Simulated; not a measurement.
C: several calculations on one system

### Vibrations

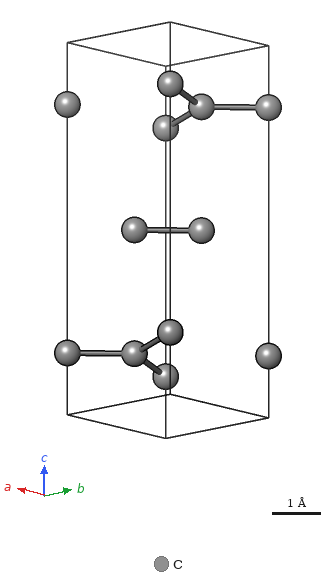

Normal modes of crystalline C relaxed at 18 GPa, space group R-3m (No. 166), at the zone centre. The picture is a ball-and-stick view of the conventional cell (3 times the calculation's cell), seen from a free direction. Lengths and directions refer to the drawn axes.

The calculation used an electronic-structure code, DFT PBE+D3(BJ), scalar-relativistic, plane waves, PAW.

Input file:
```yaml
crystal:
  lattice:
    - [1.2188634539, 0.7037111432, 2.8140919742]
    - [-1.2188634539, 0.7037111432, 2.8140919742]
    - [0.0, -1.4074222864, 2.8140919742]
  atoms:
    - { symbol: C, position: [0.1662215358, 0.1662215358, 0.1662215358] }
    - { symbol: C, position: [0.8337784642, 0.8337784642, 0.8337784642] }
basis:
  ecutwfc: 420
kpoints:
  mp_grid: { grid: [12, 12, 12] }
hamiltonian:
  xc: pbe
  dispersion: d3bj
scf:
  occupations: { method: fixed }
output:
  eigenvalues: true
phonons:
  method: dfpt
  dielectric: true
  rigid_motions: translations
  eigenvectors: true
```

Run as
```bash
dft run input.yaml --threads 1 --pin off --max-ram 3072MiB --backend cpu --events-out ev --progress --plain --runs-dir out
```

Frequencies are those without the non-analytic (LO–TO) term.

### List the optical modes.

The calculation's cell holds 2 atoms, so there are 3 optical modes, in 2 levels. The optical modes span A₁g + E_g. No level is unstable.

| level | symmetry | frequency (cm⁻¹) | activity |
| --- | --- | --- | --- |
| 1 | A₁g | 841 | Raman-active |
| 2 | E_g | 1632 | Raman-active |

The displacement patterns (one member of each degenerate set):

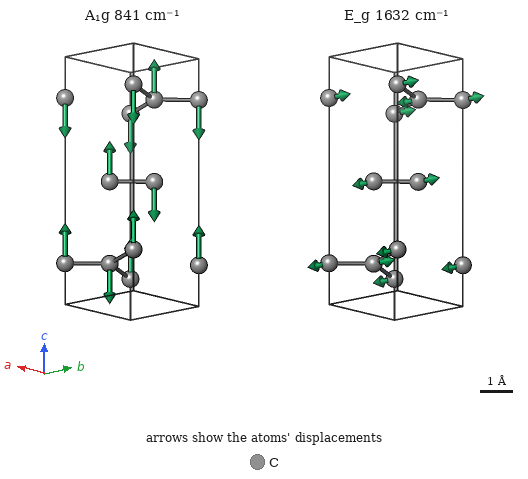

### Vibrations

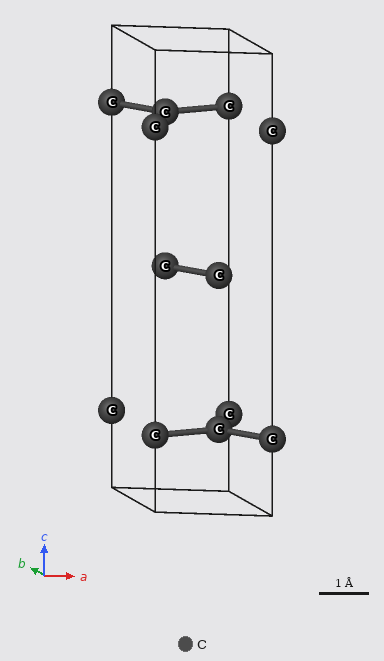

Normal modes of solid C at 0.98 times its rest volume, at the zone centre. A ball-and-stick model of the conventional cell (3 times the calculation's cell), seen slightly off an axis. Lengths and directions refer to the drawn axes.

Theory: DFT PBE+D3(BJ), scalar-relativistic, plane waves, PAW.

Input
```yaml
crystal:
  lattice:
    - [1.2317640168, 0.7111592867, 3.2864651448]
    - [-1.2317640168, 0.7111592867, 3.2864651448]
    - [0.0, -1.4223185734, 3.2864651448]
  atoms:
    - { symbol: C, position: [0.1665707596, 0.1665707596, 0.1665707596] }
    - { symbol: C, position: [0.8334292404, 0.8334292404, 0.8334292404] }
basis:
  ecutwfc: 420
kpoints:
  mp_grid: { grid: [12, 12, 12] }
hamiltonian:
  xc: pbe
  dispersion: d3bj
scf:
  occupations: { method: fixed }
output:
  eigenvalues: true
phonons:
  method: dfpt
  dielectric: true
  rigid_motions: translations
  eigenvectors: true
```

Launched with:
```bash
dft run input.yaml --threads 1 --pin off --max-ram 3072MiB --backend cpu --events-out ev --progress --plain --runs-dir out
```

Frequencies are those without the non-analytic (LO–TO) term.

Give the spectrum at this point.

The calculation's cell holds 2 atoms, so there are 3 optical modes, in 2 levels. The optical modes span A₁g + E_g. No level is unstable.

| level | symmetry | frequency (cm⁻¹) | activity |
| --- | --- | --- | --- |
| 1 | A₁g | 865 | Raman-active |
| 2 | E_g | 1567 | Raman-active |

The modes drawn as arrows (one member of each degenerate set):

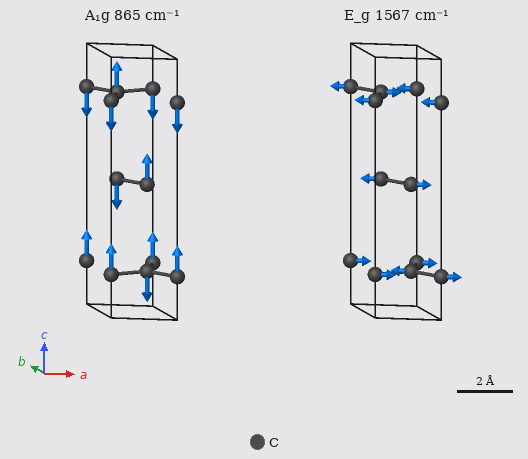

### One mode

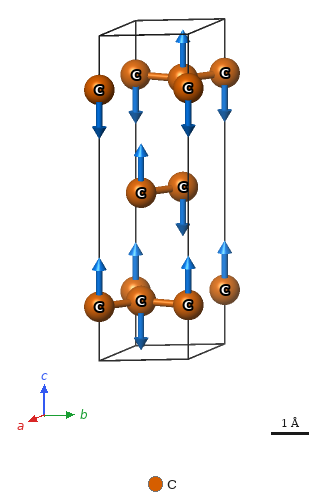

One vibrational mode of solid C relaxed at 7 GPa at the zone centre. Displacements are drawn as blue arrows; their common scale and sign are arbitrary. A ball-and-stick model of the conventional cell (3 times the calculation's cell), seen slightly off an axis. Lengths and directions refer to the drawn axes.

These are results of an electronic-structure code, DFT PBE+D3(BJ), scalar-relativistic, plane waves, PAW, not measurements. Settings: plane-wave cutoff 420 eV; k-point mesh 12 × 12 × 12; occupations fixed; target pressure 7 GPa; no spin polarisation.

Frequencies are those without the non-analytic (LO–TO) term.

> Describe the mode and give its frequency.

This is the A₁g mode at 857 cm⁻¹, the lowest optical level, Raman-active by symmetry. All motion is along c; atoms of one kind move against one another, with no net shift of their sublattice; the C–C bond lengths don't change to first order, so for these it is a bending, tilting or sliding motion.

### Softest mode

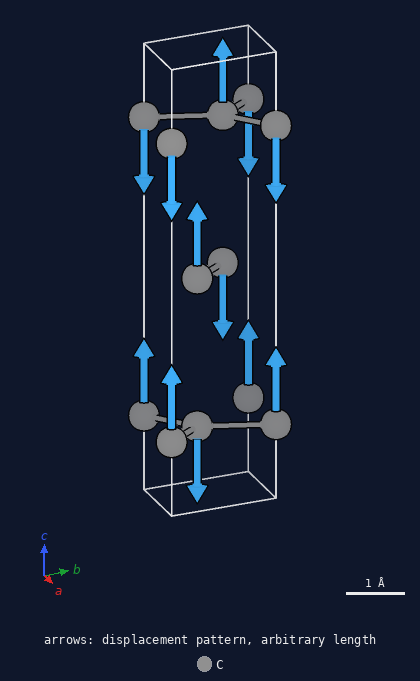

The lowest optical mode of a crystal of C relaxed at 35 GPa, space group R-3m (No. 166), at the zone centre. The blue arrows give the relative displacements of the atoms. Style: ball-and-stick. Shown: the conventional cell (3 times the calculation's cell), slightly off an axis. Lengths and directions refer to the drawn axes.

Method: DFT PBE+D3(BJ), scalar-relativistic, plane waves, PAW. (plane-wave cutoff 420 eV; k-point mesh 18 × 18 × 18; occupations fixed; target pressure 35 GPa; no spin polarisation)

Frequencies are those without the non-analytic (LO–TO) term.

Is this crystal at a minimum with respect to the drawn distortion?

Yes: this softest mode has a real frequency, and so have all others here. That speaks for this wave vector alone: the rest of the zone isn't judged here. This is the A₁g mode at 24.2 THz, the lowest optical level, Raman-active by symmetry. All motion is along c; atoms of one kind move against one another, with no net shift of their sublattice; the C–C bond lengths don't change to first order, so for these it is a bending, tilting or sliding motion.

### Softest mode

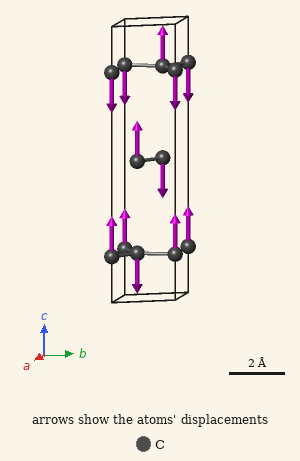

The lowest optical mode of crystalline C at 1.02 times its rest volume, space group R-3m (No. 166), at the zone centre. Displacements are drawn as purple arrows; their common scale and sign are arbitrary. A ball-and-stick model of the conventional cell (3 times the calculation's cell), seen from a free direction. Lengths and directions refer to the drawn axes.

The calculation used DFT PBE+D3(BJ), scalar-relativistic, plane waves, PAW. Set-up: plane-wave cutoff 420 eV; k-point mesh 12 × 12 × 12; occupations fixed; no spin polarisation.

Frequencies are those without the non-analytic (LO–TO) term.

Question: Is this crystal at a minimum with respect to the drawn distortion?

Answer: Yes: this softest mode has a real frequency, and so have all others here. That speaks for this wave vector alone: the rest of the zone isn't judged here. This is the A₁g mode at 867 cm⁻¹, the lowest optical level, Raman-active by symmetry. All motion is along c; atoms of one kind move against one another, with no net shift of their sublattice; the C–C bond lengths don't change to first order, so for these it is a bending, tilting or sliding motion.

Timing: 5 timed runs behind this (PBE+D3(BJ) phonon) took 61 to 91 s of wall time each (median 65 s), on one thread of Intel Xeon 6975P-C (Granite Rapids). The hosts were shared, so the times are rough. The program was a development build.
